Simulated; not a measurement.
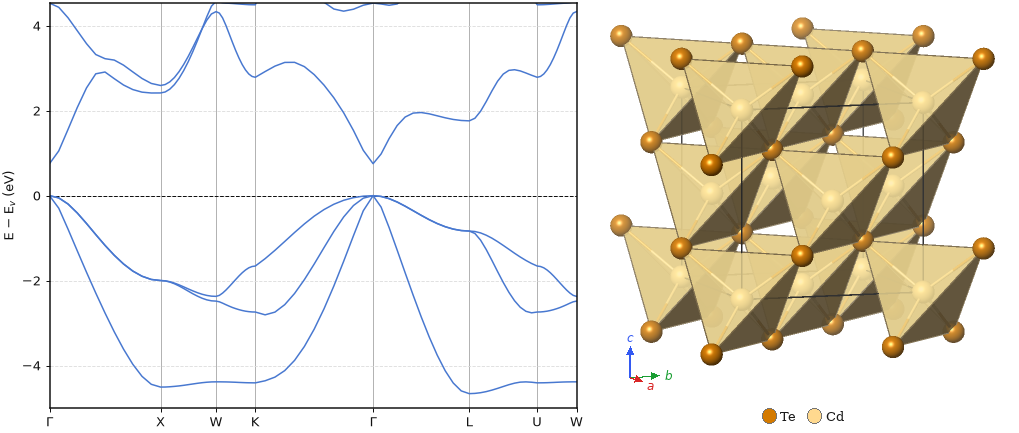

Band structure, beside the structure. Energies are counted from the top of the valence band. The path runs straight from each named point to the next.

System: zincblende CdTe, space group F-43m, 2 atoms in the primitive cell.

```xyz
2
Lattice="0.0000 3.2050 3.2050 3.2050 0.0000 3.2050 3.2050 3.2050 0.0000" Properties=species:S:1:pos:R:3 pbc="T T T"
Te    4.8075    4.8075    4.8075
Cd    0.0000    0.0000    0.0000
```

PBEsol, all-electron LAPW, no spin polarisation, no spin-orbit coupling, 5×5×5 k mesh.

Q: Metal, semiconductor or insulator, and what is the gap?

A: A semiconductor. The gap along this path is 0.75 eV and direct: both edges lie at Γ.

Q: How many bands meet at the valence-band top?

A: Three bands meet at the valence-band top at Γ: it is triply degenerate (spin aside).

Spin-orbit coupling is left out, which matters for Te. LDA, GGA and most meta-GGA functionals understate gaps.

Time and hardware: the PBEsol band structure behind this (2 atoms in its input) took 9 s of wall time on one thread of Intel Xeon 6975P-C (Granite Rapids), with a peak memory of 0.29 GiB. The host was shared, so the time is rough. The program was a development build.
